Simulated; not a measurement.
Input of the run:

```
crystal:
  lattice:
    - [8.8723031286, 0.0, 0.0]
    - [0.0, 6.273665707, 0.0]
    - [0.0, 0.0, 20.4361515643]
  atoms:
    - { symbol: Mg, position: [0.5, 0.75, 0.391463137] }
    - { symbol: Mg, position: [0.0, 0.75, 0.391463137] }
    - { symbol: Mg, position: [0.5, 0.25, 0.391463137] }
    - { symbol: Mg, position: [0.0, 0.25, 0.391463137] }
    - { symbol: Si, position: [0.25, 0.5, 0.391463137] }
    - { symbol: Si, position: [0.75, 0.5, 0.391463137] }
    - { symbol: Mg, position: [0.75, 0.25, 0.5] }
    - { symbol: Mg, position: [0.25, 0.25, 0.5] }
    - { symbol: Mg, position: [0.75, 0.75, 0.5] }
    - { symbol: Mg, position: [0.25, 0.75, 0.5] }
    - { symbol: Si, position: [0.5, 0.0, 0.5] }
    - { symbol: Si, position: [0.0, 0.0, 0.5] }
    - { symbol: Mg, position: [0.0, 0.75, 0.608536863] }
    - { symbol: Mg, position: [0.5, 0.75, 0.608536863] }
    - { symbol: Mg, position: [0.0, 0.25, 0.608536863] }
    - { symbol: Mg, position: [0.5, 0.25, 0.608536863] }
    - { symbol: Si, position: [0.75, 0.5, 0.608536863] }
    - { symbol: Si, position: [0.25, 0.5, 0.608536863] }
basis:
  ecutwfc: 420
kpoints:
  mp_grid: { grid: [2, 3, 1] }
hamiltonian:
  xc: pbe
  dispersion: d3bj
scf:
  occupations: { method: gaussian, width: 0.05 }
output:
  forces: true
  eigenvalues: true
  write_density: true
  write_potential: true
  elf: true
  volumetric_format: npy
relax:
  adjacent_minimum: "off"
  f_tol: 0.03
  max_steps: 70
  constraints: [{ sites: [0, 1, 2, 3, 4, 5] }]
efield:
  axis: 3
  dipole_correction: true
  ramp_width: 0.04
```

Command:
```bash
dft run input.yaml --threads 4 --pin off --max-ram 12288MiB --backend cpu --events-out ev --progress --plain --runs-dir out
```

What does the potential across the slab give for the work function?

The work function is 4.09 eV on the top face and 4.04 eV on the bottom face. The two vacuum levels nearly agree, so the slab has next to no dipole along its normal. The outermost atoms are 4.6 Å apart, which leaves 15.9 Å of vacuum in a cell 20.4 Å high.

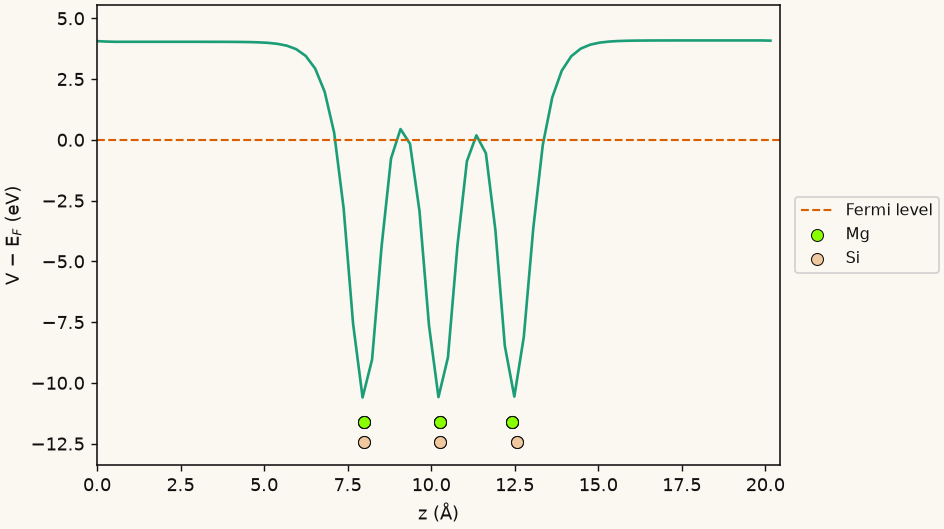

Plane-averaged electrostatic potential energy of an electron across the slab; circles at the bottom mark the heights of the atoms (positions after relaxation).

A run of the PBE+D3(BJ) relaxation behind this (18 atoms in its input) took 57 s of wall time on 4 threads of Arm Neoverse V1, with a peak memory of 1.8 GiB. The host was shared, and the program was a development build.
